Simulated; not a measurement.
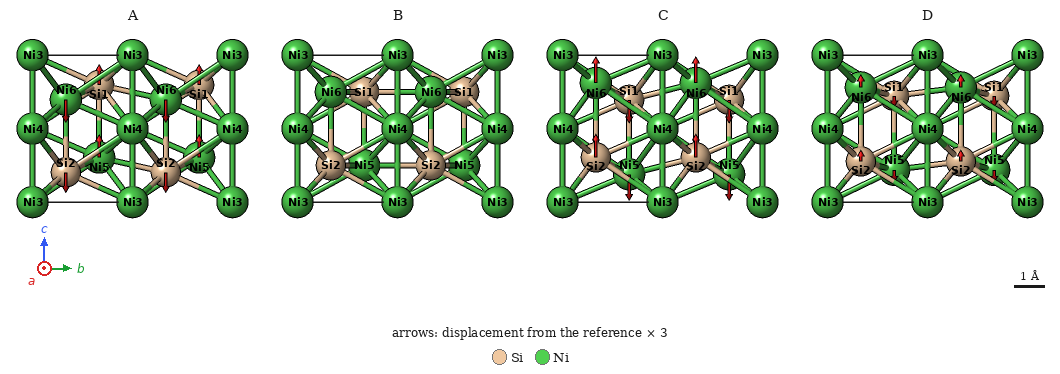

A crystal of SiNi$_{2}$ (P6_3/mmc): a normal mode at the zone centre is frozen in with the cell fixed, the amplitude being the largest displacement of an atom. The picture is a ball-and-stick view of the cell of the calculation, repeated 1 × 2 × 1 with one cell outlined, seen along the a axis. Red arrows: displacements from the reference.

Method: DFT r2SCAN, scalar-relativistic, plane waves, PAW. Set-up: plane-wave cutoff 500 eV; k-point mesh 12 × 12 × 10; occupations gaussian; smearing width 0.15 eV; no spin polarisation. Energies (free energies at the smearing named) are counted from the relaxed crystal.

Rank the frames from lowest to highest energy.

Answer. Lowest first: B (the amplitude 0.00 Å, 0 meV/cell), D (the amplitude −0.15 Å, 97 meV/cell), A (the amplitude 0.2625 Å, 294 meV/cell), C (the amplitude −0.30 Å, 383 meV/cell). Over the whole scan: the harmonic wavenumber of the mode is 121 cm⁻¹, a stable vibration. Of the computed points the lowest is at the amplitude 0.00 Å, 0 meV/cell. At the ends of the scan the energy is 383 meV/cell (−0.30 Å) and 383 meV/cell (0.30 Å). The well is symmetric. At the highest point the shortest interatomic distance is 2.31 Å, against 2.23 Å in the reference. The distortion takes the space group from P6_3/mmc to P-3m1.

Limits of the set-up: an element that often carries a moment was run without spin polarisation.

Wall-clock times, where recorded: r2SCAN single point (9 runs, 6 atoms), 20 to 38 s each on 1 to 2 threads; r2SCAN phonon run, 7.5 min on 2 threads. They ran on Intel Xeon Platinum 8488C (Sapphire Rapids) or virtual AMD Turin (Zen 5). This isn't a like-for-like benchmark. The hosts were shared, and the program was a development build.
